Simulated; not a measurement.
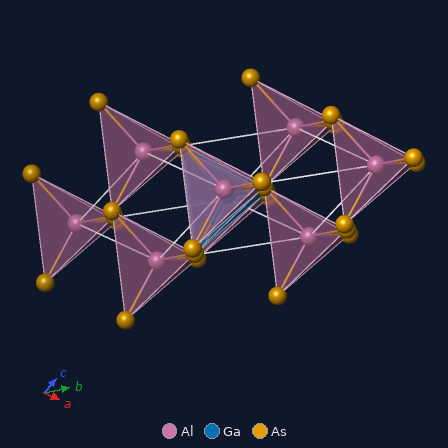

System: AlGaAs₂, space group R3m (No. 160). The picture shows the cell.

Starting cell:
```yaml
crystal:
  lattice:
    - [2.00566, 1.15797, 6.54588]
    - [-2.00566, 1.15797, 6.54588]
    - [0.00000, -2.31594, 6.54588]
  atoms:
    - { symbol: Al, position: [0.99976, 0.99976, 0.99976] }
    - { symbol: Ga, position: [0.50013, 0.50013, 0.50013] }
    - { symbol: As, position: [0.12484, 0.12484, 0.12484] }
    - { symbol: As, position: [0.62527, 0.62527, 0.62527] }
```

Displacement pattern for amplitude 1 (x, y, z for each atom, in the order of the cell):
```
atom      x     y     z
 Al1   0.98  0.00  0.00
 Ga2  -0.72  0.00  0.00
 As3  -0.68  0.00  0.00
 As4   1.00  0.00  0.00
```

Method: a normal mode of the cell frozen into a crystal at growing amplitude, by plane-wave density functional theory with PAW datasets, free energies less that of the undisturbed cell, pressure positive in compression; scalar-relativistic. Level: LDA, no spin polarisation.

wave cutoff 420 eV; k mesh 12×12×12; occupations Gaussian; smearing width 0.05 eV; k shift (0, 0, 0) (mesh steps); start as given.

The points at mode amplitude −0.15, −0.05, 0.1 and 0.2 follow from computed ones by symmetry.

What does the calculation give for the energy change, force along the mode and pressure against mode amplitude? The mode amplitude takes the values −0.200, −0.150, −0.100, −0.050, 0.000, 0.025, 0.050, 0.075, 0.100, 0.125, 0.150, 0.175, 0.200 Å.

The energy rises on both sides of the starting structure, which is therefore the lowest of these points. The energy change is 59.3 meV/cell at mode amplitude −0.200 Å and 59.3 meV/cell at 0.200 Å; the lowest computed point is at mode amplitude 0.000 Å (0.0 meV/cell). The force along the mode falls from 0.61 eV/Å at mode amplitude −0.200 Å to −0.61 eV/Å at 0.200 Å, and changes sign near 0.000 Å. The pressure goes from −2.315 GPa at mode amplitude −0.200 Å to −2.315 GPa at 0.200 Å, not monotonically, with a high of −2.020 GPa at 0.000 Å. The harmonic force constant k (E = k x²/2 near the start) is 2.87 eV/Å².

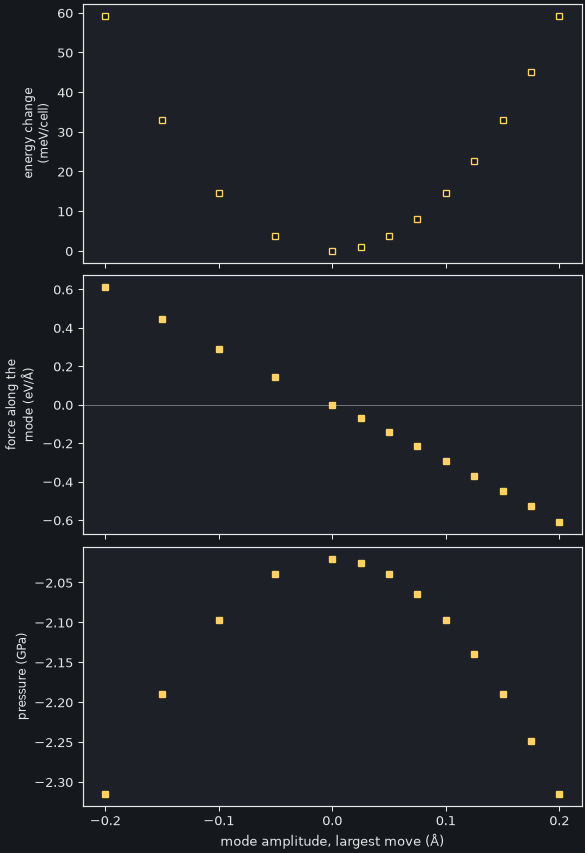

Note: reference crystal is not relaxed.

Cost: 9 of the runs behind this (LDA single point; inputs of 4 atoms) took 31 s to 2.4 min of wall time each (median 92 s), on 2 threads of Arm Neoverse V1. Launch command: `dft run input.yaml --threads 2 --pin off --max-ram 5120MiB --backend cpu --events-out ev --progress --plain --runs-dir out`. The hosts were shared with other jobs. The program was a development build.
